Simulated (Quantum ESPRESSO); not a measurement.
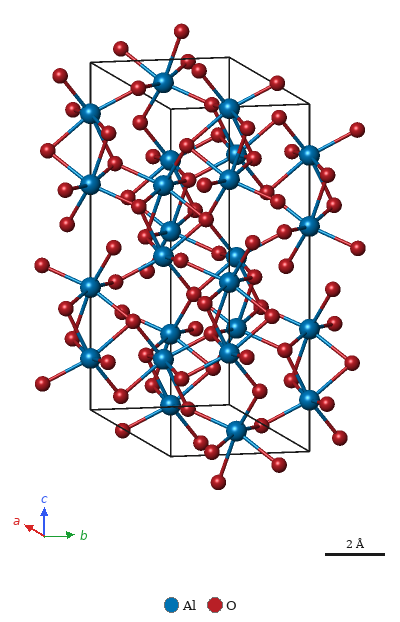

Figure 1. The structure (ball-and-stick view of the cell 3 times as large as that of the calculation, set on its symmetry axes, seen at an oblique angle; bonded neighbours outside the cell are drawn too).

**Band-structure run of Al₂O₃ (part 1 of 2)**

Al₂O₃ (R-3c, 10 atoms in the cell), computed with Kohn-Sham DFT of a periodic cell, PBE, SSSP 1.3 efficiency PBE, no spin polarisation (Quantum ESPRESSO 7.5).

The structure derives from an entry of the Crystallography Open Database.

### What the program printed
```
This program is part of the open-source Quantum ESPRESSO suite
     for quantum simulation of materials; please cite
         "P. Giannozzi et al., J. Phys.:Condens. Matter 21 395502 (2009);
         "P. Giannozzi et al., J. Phys.:Condens. Matter 29 465901 (2017);
         "P. Giannozzi et al., J. Chem. Phys. 152 154105 (2020);
          URL
     in publications or presentations arising from this work. More details at

     file Al.pbe-n-kjpaw_psl.1.0.0.UPF: wavefunction(s)  3S 3P renormalized
     file O.pbe-n-kjpaw_psl.0.1.UPF: wavefunction(s)  2P renormalized
     Message from routine setup:
     using ibrav=0 with symmetry is DISCOURAGED, use correct ibrav instead

     K-points division:     npool     =       2
     Subspace diagonalization in iterative solution of the eigenvalue problem:
     a serial algorithm will be used

     G-vector sticks info
     --------------------
     sticks:   dense  smooth     PW     G-vecs:    dense   smooth      PW
     Sum        2711    1345    409                89407    31635    5205

     Using Slab Decomposition

     bravais-lattice index     =            0
     lattice parameter (alat)  =       9.6947  a.u.
     unit-cell volume          =     573.7299 (a.u.)^3
     number of atoms/cell      =           10
     number of atomic types    =            2
     number of electrons       =        48.00
     number of Kohn-Sham states=           33
     kinetic-energy cutoff     =      55.0000  Ry
     charge density cutoff     =     440.0000  Ry
     scf convergence threshold =      2.0E-09
     mixing beta               =       0.5000
     number of iterations used =            8  plain     mixing
     Exchange-correlation= SLA  PW   PBX  PBC
                           (   1   4   3   4   0   0   0)

     celldm(1)=   9.694717  celldm(2)=   0.000000  celldm(3)=   0.000000
     celldm(4)=   0.000000  celldm(5)=   0.000000  celldm(6)=   0.000000

     crystal axes: (cart. coord. in units of alat)
               a(1) = (   0.463966   0.267871   0.844382 )
               a(2) = (  -0.463966   0.267871   0.844382 )
               a(3) = (   0.000000  -0.535742   0.844382 )

     reciprocal axes: (cart. coord. in units 2 pi/alat)
               b(1) = (  1.077665  0.622190  0.394766 )
               b(2) = ( -1.077665  0.622190  0.394766 )
               b(3) = (  0.000000 -1.244380  0.394766 )

     PseudoPot. # 1 for Al read from file:
     Al.pbe-n-kjpaw_psl.1.0.0.UPF
     Pseudo is Projector augmented-wave + core cor, Zval =  3.0
     Generated using "atomic" code by A. Dal Corso  v.5.1
     Shape of augmentation charge: PSQ
     Using radial grid of 1135 points,  6 beta functions with:
                l(1) =   0
                l(2) =   0
                l(3) =   1
                l(4) =   1
                l(5) =   2
                l(6) =   2
     Q(r) pseudized with 0 coefficients

     PseudoPot. # 2 for O  read from file:
     O.pbe-n-kjpaw_psl.0.1.UPF
     Pseudo is Projector augmented-wave + core cor, Zval =  6.0
     Generated using "atomic" code by A. Dal Corso  v.5.0.99 svn rev. 10869
     Shape of augmentation charge: BESSEL
     Using radial grid of 1095 points,  4 beta functions with:
                l(1) =   0
                l(2) =   0
                l(3) =   1
                l(4) =   1
     Q(r) pseudized with 0 coefficients

     atomic species   valence    mass     pseudopotential
     Al                3.00    26.98150     Al( 1.00)
     O                 6.00    15.99900     O ( 1.00)

     12 Sym. Ops., with inversion, found ( 6 have fractional translation)

   Cartesian axes

     site n.     atom                  positions (alat units)
         1        Al     tau(   1) = (   0.0000000  -0.0000000   2.1586450  )
         2        Al     tau(   2) = (   0.0000000  -0.0000000   1.6410728  )
         3        Al     tau(   3) = (   0.0000000   0.0000000   0.3745002  )
         4        Al     tau(   4) = (   0.0000000  -0.0000000   0.8920724  )
         5        O      tau(   5) = (  -0.3216770  -0.0214190   1.0554772  )
         6        O      tau(   6) = (   0.1422891   0.2892900   1.0554772  )
         7        O      tau(   7) = (   0.1793879  -0.2678710   1.0554772  )
         8        O      tau(   8) = (   0.3216770   0.0214190   1.4776680  )
         9        O      tau(   9) = (  -0.1422891  -0.2892900   1.4776680  )
        10        O      tau(  10) = (  -0.1793879   0.2678710   1.4776680  )

     number of k points=    44  Fermi-Dirac smearing, width (Ry)=  0.0037
                       cart. coord. in units 2pi/alat
        k(    1) = (   0.0000000   0.0000000   0.0000000), wk =   0.0058309
        k(    2) = (   0.0000000  -0.1777686   0.0563952), wk =   0.0349854
        k(    3) = (   0.0000000  -0.3555372   0.1127903), wk =   0.0349854
        k(    4) = (   0.0000000  -0.5333057   0.1691855), wk =   0.0349854
        k(    5) = (  -0.1539521  -0.0888843   0.1127903), wk =   0.0349854
        k(    6) = (  -0.1539521  -0.2666529   0.1691855), wk =   0.0699708
        k(    7) = (  -0.1539521  -0.4444215   0.2255807), wk =   0.0699708
        k(    8) = (  -0.1539521   0.6221900  -0.1127903), wk =   0.0699708
        k(    9) = (  -0.1539521   0.4444215  -0.0563952), wk =   0.0699708
        k(   10) = (  -0.1539521   0.2666529   0.0000000), wk =   0.0349854
        k(   11) = (  -0.3079042  -0.1777686   0.2255807), wk =   0.0349854
        k(   12) = (  -0.3079042  -0.3555372   0.2819758), wk =   0.0699708
        k(   13) = (  -0.3079042   0.7110743  -0.0563952), wk =   0.0699708
        k(   14) = (  -0.3079042   0.5333057   0.0000000), wk =   0.0349854
        k(   15) = (  -0.4618563  -0.2666529   0.3383710), wk =   0.0349854
        k(   16) = (  -0.4618563   0.7999586   0.0000000), wk =   0.0349854
        k(   17) = (  -0.0000000  -0.0000000   0.1691855), wk =   0.0116618
        k(   18) = (  -0.0000000  -0.1777686   0.2255807), wk =   0.0349854
        k(   19) = (  -0.0000000  -0.3555372   0.2819758), wk =   0.0349854
        k(   20) = (  -0.0000000   0.7110743  -0.0563952), wk =   0.0349854
        k(   21) = (  -0.0000000   0.5333057   0.0000000), wk =   0.0349854
        k(   22) = (  -0.0000000   0.3555372   0.0563952), wk =   0.0349854
        k(   23) = (  -0.1539521  -0.0888843   0.2819758), wk =   0.0349854
        k(   24) = (  -0.1539521  -0.2666529   0.3383710), wk =   0.0699708
        k(   25) = (  -0.1539521   0.7999586   0.0000000), wk =   0.0699708
        k(   26) = (  -0.1539521   0.6221900   0.0563952), wk =   0.0699708
        k(   27) = (  -0.1539521   0.4444215   0.1127903), wk =   0.0699708
        k(   28) = (  -0.3079042  -0.1777686   0.3947662), wk =   0.0349854
        k(   29) = (  -0.3079042   0.8888429   0.0563952), wk =   0.0699708
        k(   30) = (  -0.3079042   0.7110743   0.1127903), wk =   0.0699708
        k(   31) = (  -0.3079042   0.5333057   0.1691855), wk =   0.0699708
        k(   32) = (   0.6158084   0.3555372  -0.2819758), wk =   0.0349854
        k(   33) = (   0.6158084   0.1777686  -0.2255807), wk =   0.0699708
        k(   34) = (   0.4618563   0.2666529  -0.1691855), wk =   0.0349854
        k(   35) = (  -0.0000000  -0.0000000   0.3383710), wk =   0.0116618
        k(   36) = (  -0.0000000  -0.1777686   0.3947662), wk =   0.0349854
        k(   37) = (  -0.0000000   0.8888429   0.0563952), wk =   0.0349854
        k(   38) = (  -0.0000000   0.7110743   0.1127903), wk =   0.0349854
        k(   39) = (  -0.1539521  -0.0888843   0.4511613), wk =   0.0349854
        k(   40) = (  -0.1539521   0.9777272   0.1127903), wk =   0.0699708
        k(   41) = (  -0.1539521   0.7999586   0.1691855), wk =   0.0699708
        k(   42) = (   0.7697605   0.4444215  -0.2255807), wk =   0.0349854
        k(   43) = (  -0.0000000  -0.0000000   0.5075565), wk =   0.0116618
        k(   44) = (  -0.0000000   1.0666115   0.1691855), wk =   0.0349854

     Dense  grid:    89407 G-vectors     FFT dimensions: (  72,  72,  72)

     Smooth grid:    31635 G-vectors     FFT dimensions: (  48,  48,  48)

     Initial potential from superposition of free atoms

     starting charge      47.9908, renormalised to      48.0000
     Starting wfcs are   40 randomized atomic wfcs
     Checking if some PAW data can be deallocated...

     Self-consistent Calculation

     iteration #  1     ecut=    55.00 Ry     beta= 0.50
     Davidson diagonalization with overlap
     ethr =  1.00E-02,  avg # of iterations =  5.0

     total energy              =    -408.71733047 Ry
     estimated scf accuracy    <       1.95331838 Ry

     iteration #  2     ecut=    55.00 Ry     beta= 0.50
     Davidson diagonalization with overlap
     ethr =  4.07E-03,  avg # of iterations =  2.0

     total energy              =    -409.31513678 Ry
     estimated scf accuracy    <       0.18380328 Ry

     iteration #  3     ecut=    55.00 Ry     beta= 0.50
     Davidson diagonalization with overlap
     ethr =  3.83E-04,  avg # of iterations =  6.8

     total energy              =    -409.32967625 Ry
     estimated scf accuracy    <       0.02130994 Ry

     iteration #  4     ecut=    55.00 Ry     beta= 0.50
     Davidson diagonalization with overlap
     c_bands:  2 eigenvalues not converged
     c_bands:  1 eigenvalues not converged
     c_bands:  1 eigenvalues not converged
     ethr =  4.44E-05,  avg # of iterations =  9.9

     total energy              =    -409.33255779 Ry
     estimated scf accuracy    <       0.01243463 Ry

     iteration #  5     ecut=    55.00 Ry     beta= 0.50
     Davidson diagonalization with overlap
     ethr =  2.59E-05,  avg # of iterations =  2.8

     total energy              =    -409.33429064 Ry
     estimated scf accuracy    <       0.00021323 Ry

     iteration #  6     ecut=    55.00 Ry     beta= 0.50
     Davidson diagonalization with overlap
     c_bands:  1 eigenvalues not converged
     ethr =  4.44E-07,  avg # of iterations =  7.9

     total energy              =    -409.33447862 Ry
     estimated scf accuracy    <       0.00007120 Ry

     iteration #  7     ecut=    55.00 Ry     beta= 0.50
     Davidson diagonalization with overlap
     c_bands:  1 eigenvalues not converged
     ethr =  1.48E-07,  avg # of iterations =  1.5

     total energy              =    -409.33444123 Ry
     estimated scf accuracy    <       0.00006393 Ry

     iteration #  8     ecut=    55.00 Ry     beta= 0.50
     Davidson diagonalization with overlap
     ethr =  1.33E-07,  avg # of iterations =  2.0

     total energy              =    -409.33445876 Ry
     estimated scf accuracy    <       0.00000189 Ry

     iteration #  9     ecut=    55.00 Ry     beta= 0.50
     Davidson diagonalization with overlap
     ethr =  3.95E-09,  avg # of iterations =  1.8

     total energy              =    -409.33445881 Ry
     estimated scf accuracy    <       0.00000029 Ry

     iteration # 10     ecut=    55.00 Ry     beta= 0.50
     Davidson diagonalization with overlap
     ethr =  5.99E-10,  avg # of iterations =  2.0

     total energy              =    -409.33445887 Ry
     estimated scf accuracy    <       0.00000001 Ry

     iteration # 11     ecut=    55.00 Ry     beta= 0.50
     Davidson diagonalization with overlap
     ethr =  2.19E-11,  avg # of iterations =  3.8

     End of self-consistent calculation

          k = 0.0000 0.0000 0.0000 (  3955 PWs)   bands (ev):

   -11.5182  -9.1813  -8.9039  -8.9039  -8.5901  -8.5901   0.8168   1.8193
     2.1747   2.1747   3.3040   3.3954   3.3954   4.4030   4.7627   6.2989
     6.2989   6.4295   6.4295   7.2309   7.2309   7.6898   7.6898   7.7347
    13.9454  16.8794  18.4694  19.2582  19.2582  19.4419  20.1082  20.1083
    20.1604

          k = 0.0000-0.1778 0.0564 (  3978 PWs)   bands (ev):

   -11.4123  -9.2247  -8.9761  -8.9261  -8.6413  -8.5962   0.9328   1.5910
     2.0385   2.6852   2.8026   3.3260   4.1330   4.8303   4.9875   5.9042
     6.2442   6.3349   6.5087   6.9826   7.0754   7.4254   7.6628   7.6956
    14.4225  17.2629  18.1124  19.0433  19.0679  19.2885  20.1115  20.3093
    20.6298

          k = 0.0000-0.3555 0.1128 (  3963 PWs)   bands (ev):

   -11.1066  -9.5505  -8.9645  -8.9580  -8.7592  -8.6376   1.1238   1.6896
     1.7142   2.6306   3.2490   3.6979   4.9127   5.0384   5.4909   5.6878
     5.8407   6.0273   6.3510   6.3555   6.9366   7.2402   7.5422   7.5878
    15.4919  17.6675  18.0126  18.3981  18.5549  19.1119  20.1317  20.3141
    20.5679

          k = 0.0000-0.5333 0.1692 (  3944 PWs)   bands (ev):

   -10.6394 -10.0826  -8.9488  -8.8778  -8.8553  -8.7315   1.2109   1.3956
     2.2585   2.6570   3.8637   4.1264   4.2712   4.8075   5.3457   5.7474
     5.9155   6.2737   6.2776   6.4298   6.7385   7.0020   7.4543   7.4804
    16.6697  17.3495  17.4868  17.7239  19.2117  19.5434  19.7857  19.9340
    20.5919

          k =-0.1540-0.0889 0.1128 (  3970 PWs)   bands (ev):

   -11.3832  -9.2435  -8.9931  -8.9234  -8.6846  -8.5785   1.0277   1.5809
     2.1257   2.6538   2.8970   3.2848   4.0954   4.8516   5.0808   5.7288
     6.1897   6.3913   6.4280   7.0397   7.0769   7.3067   7.6205   7.6929
    14.5360  17.2741  18.0940  18.8736  19.4390  19.4931  19.6431  20.3254
    20.6706

          k =-0.1540-0.2667 0.1692 (  3962 PWs)   bands (ev):

   -11.1512  -9.4065  -9.0759  -8.9382  -8.8290  -8.5710   1.2787   1.5702
     1.9454   2.7424   3.0864   3.5597   4.6518   5.0262   5.3817   5.6234
     5.9421   6.0075   6.3891   6.5553   7.0137   7.0894   7.5025   7.6194
    15.3447  17.8666  17.9258  18.3994  18.7190  19.3636  19.7256  20.3327
    20.9306

          k =-0.1540-0.4444 0.2256 (  3947 PWs)   bands (ev):

   -10.7456  -9.8437  -9.0432  -8.9891  -8.9271  -8.6008   1.4107   1.5911
     2.0632   2.7716   3.5559   3.9212   4.3649   5.0222   5.3591   5.4955
     5.9010   6.2628   6.2950   6.3984   6.9030   6.9815   7.3918   7.4707
    16.3661  17.6335  17.7515  18.0147  18.5826  19.1750  19.5294  20.3205
    20.6621

          k =-0.1540 0.6222-0.1128 (  3941 PWs)   bands (ev):

   -10.3806 -10.2275  -9.1148  -8.9375  -8.8565  -8.6897   1.3546   1.5764
     2.4417   2.5880   3.6844   4.0498   4.2947   4.4843   5.5198   5.6184
     5.9972   6.3289   6.4121   6.4403   6.7587   6.9626   7.3874   7.4618
    17.1229  17.1612  17.2692  17.6997  18.8644  18.9857  19.8682  20.1248
    20.5513

          k =-0.1540 0.4444-0.0564 (  3950 PWs)   bands (ev):

   -10.8743  -9.7019  -9.1418  -8.8223  -8.8067  -8.7523   1.2590   1.6836
     1.8666   2.6153   3.3966   3.7280   4.9817   5.1162   5.4442   5.7427
     5.8140   6.0621   6.2050   6.3130   6.8302   7.1704   7.4944   7.5729
    16.1056  17.3166  17.8339  18.0520  18.5543  19.2643  19.6126  20.3984
    20.5101

          k =-0.1540 0.2667 0.0000 (  3965 PWs)   bands (ev):

   -11.2354  -9.3337  -9.0563  -8.9275  -8.6853  -8.6691   1.0761   1.4907
     1.9380   2.6284   3.1742   3.2341   4.8438   5.2045   5.4134   5.6965
     5.9801   6.0665   6.4342   6.4776   6.9633   7.2369   7.6231   7.6845
    15.0832  17.7161  17.8522  18.4279  18.6557  19.5139  20.0813  20.2189
    20.6072

          k =-0.3079-0.1778 0.2256 (  3956 PWs)   bands (ev):

   -11.0027  -9.3635  -9.1663  -9.0150  -8.9788  -8.5578   1.4663   1.5643
     2.2544   2.8805   3.0506   3.6251   4.6634   5.0241   5.4891   5.5473
     5.7619   5.9151   6.2799   6.6128   6.7384   7.0904   7.4271   7.4856
    15.8008  17.8037  18.0394  18.4393  18.8659  19.0108  19.4472  20.4668
    20.9854

          k =-0.3079-0.3555 0.2820 (  3954 PWs)   bands (ev):

   -10.6849  -9.5853  -9.2689  -9.1578  -8.9869  -8.5465   1.6452   1.7625
     2.2606   2.9364   3.4005   3.7528   4.4619   4.8747   5.1456   5.4222
     5.9695   6.2158   6.3084   6.4693   6.6596   7.0201   7.3057   7.3965
    16.5328  17.7367  17.8957  18.2260  18.5080  18.8615  19.2966  20.6218
    20.7055

          k =-0.3079 0.7111-0.0564 (  3950 PWs)   bands (ev):

   -10.2633 -10.0201  -9.4211  -9.0842  -8.9434  -8.5721   1.7009   2.0504
     2.3335   2.7653   3.3671   3.8097   4.1195   4.5504   5.2250   5.6845
     6.0258   6.2589   6.4429   6.6065   6.8274   6.9018   7.2513   7.4148
    17.0570  17.3515  17.4828  18.1048  18.1829  18.6191  19.5969  20.1067
    20.5754

          k =-0.3079 0.5333 0.0000 (  3947 PWs)   bands (ev):

   -10.4891  -9.8889  -9.3915  -8.9541  -8.8548  -8.6690   1.5833   1.8556
     2.2014   2.6873   3.3506   3.5574   4.4744   5.0307   5.1424   5.7353
     6.0117   6.2793   6.3908   6.4529   6.7752   7.0703   7.3583   7.5061
    16.8395  17.1535  17.3707  18.1222  18.2541  18.5886  19.8532  20.2792
    20.6034

          k =-0.4619-0.2667 0.3384 (  3949 PWs)   bands (ev):

   -10.4886  -9.5472  -9.4480  -9.2589  -9.0281  -8.5455   1.5547   1.9537
     2.8493   2.9829   3.4275   3.8988   4.1346   4.5856   5.1576   5.4134
     6.0570   6.0711   6.3749   6.4550   6.5231   7.0007   7.0381   7.4407
    17.0724  17.4929  17.7585  18.2998  18.8561  18.9515  19.1386  20.5271
    20.6776

          k =-0.4619 0.8000 0.0000 (  3942 PWs)   bands (ev):

   -10.2925  -9.6538  -9.6503  -9.2041  -9.0120  -8.5372   1.7530   1.9479
     2.8003   3.1405   3.3080   3.6120   4.1446   4.5222   5.0707   5.5053
     6.0694   6.2232   6.4215   6.4459   6.7718   6.9067   6.9876   7.4606
    17.3240  17.5071  17.5375  17.9416  18.7805  18.8424  19.0797  20.2275
    20.6251

          k =-0.0000-0.0000 0.1692 (  3970 PWs)   bands (ev):

   -11.4288  -9.3385  -8.8921  -8.8921  -8.6092  -8.6092   1.1031   1.8311
     2.2509   2.2509   3.0920   3.5594   3.5594   4.5318   4.8716   5.8232
     5.8232   6.5756   6.5756   7.2417   7.2417   7.3064   7.6757   7.6757
    14.3189  16.9111  18.3698  19.3486  19.3486  19.4325  20.2025  20.2585
    20.2585

          k =-0.0000-0.1778 0.2256 (  3976 PWs)   bands (ev):

   -11.2668  -9.4387  -9.0568  -8.8364  -8.7355  -8.5588   1.3477   1.7167
     2.0007   2.7526   2.8960   3.7315   3.9894   4.9350   4.9996   5.3303
     5.9978   6.4191   6.4373   6.7825   7.1357   7.1477   7.5812   7.5869
    14.9379  17.2971  18.3206  18.7183  19.2383  19.4102  20.1288  20.3988
    20.7063

          k =-0.0000-0.3555 0.2820 (  3968 PWs)   bands (ev):

   -10.9157  -9.7013  -9.1962  -8.8981  -8.8209  -8.5496   1.4734   1.5710
     2.0180   2.9031   3.3699   4.0663   4.2060   4.8667   5.4886   5.5678
     5.6935   6.1478   6.2854   6.3426   6.9692   7.0334   7.3740   7.4409
    15.9974  17.7595  18.2381  18.2398  18.7432  19.1917  19.8269  20.2412
    20.8298

          k =-0.0000 0.7111-0.0564 (  3930 PWs)   bands (ev):

   -10.4226 -10.2014  -9.1332  -9.0264  -8.7975  -8.6152   1.2738   1.5669
     2.5410   2.7649   3.5700   3.9800   4.5148   4.7219   5.4570   5.5710
     5.6575   6.1432   6.4483   6.5663   6.7497   6.8900   7.2844   7.4082
    17.0324  17.1197  17.7259  17.8565  19.0796  19.5571  19.8539  19.8886
    20.3809

          k =-0.0000 0.5333 0.0000 (  3944 PWs)   bands (ev):

   -10.7202  -9.8710  -9.1065  -8.9641  -8.7878  -8.7013   1.1605   1.7634
     2.0237   2.6646   3.6657   3.7790   4.7275   5.2016   5.2906   5.7300
     5.8226   6.1108   6.1707   6.4396   6.6570   7.1256   7.4283   7.4857
    16.5642  17.0364  17.6312  18.0816  19.0721  19.3661  19.7718  19.9158
    20.7205

          k =-0.0000 0.3555 0.0564 (  3960 PWs)   bands (ev):
```

The PBE band structure behind this (10 atoms in its input) took 3.8 min on 2 MPI ranks of Arm Neoverse V1. The host was shared with other jobs.
